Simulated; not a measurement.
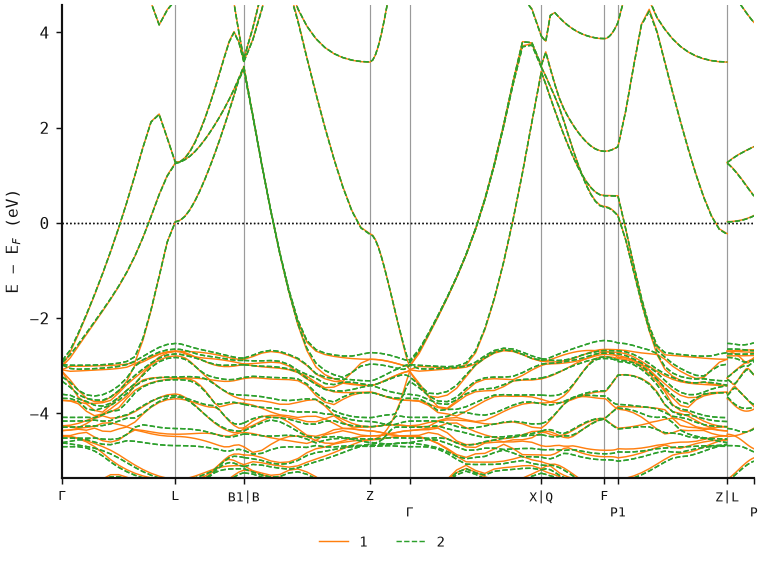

Band structures of Ag, space group R-3m, 3 atoms in the primitive cell (a = 2.946 Å, c = 21.614 Å (hexagonal axes)), by two methods on the same cell. Each is counted from its own Fermi level.

Which curve is which? The methods: PBEsol+SOC, PBEsol.

Answer. 1 is PBEsol; 2 is PBEsol+SOC. PBEsol gives a metal and PBEsol+SOC gives a metal. Spin-orbit coupling splits levels that are degenerate without it.

Settings. PBEsol: built-in PAW, no spin polarisation, no spin-orbit coupling, 10×10×10 k mesh, 420 eV cutoff, Fermi-Dirac smearing of 0.05 eV. PBEsol+SOC: built-in PAW, spin-orbit coupling, no magnetisation, 10×10×10 k mesh, 420 eV cutoff, Fermi-Dirac smearing of 0.05 eV.

In reduced coordinates of the cell that was run, L is (0.5, 0, 0), B1 is (0.5, 0.176, −0.176), B is (0.824, 0.5, 0.176), Z is (0.5, 0.5, 0.5), X is (0.338, 0, −0.338), Q is (0.662, 0.338, 0), F is (0.5, 0.5, 0), P1 is (0.662, 0.662, 0.176) and P is (0.824, 0.338, 0.338). Bands are joined in order of energy. The cell is at −7 GPa in PBEsol and −7 GPa in PBEsol+SOC. The PAW data sets were made with another functional. This isn't the form of Ag at room conditions, which is fcc.

Wall times with 3 atoms in the input: PBEsol band structure, 11 s; PBEsol band structure with spin-orbit coupling, 92 s. They ran on 2 threads of Arm Neoverse V1. Each time covers all that its run computed. The hosts were shared, so the times are rough. The program was a development build.
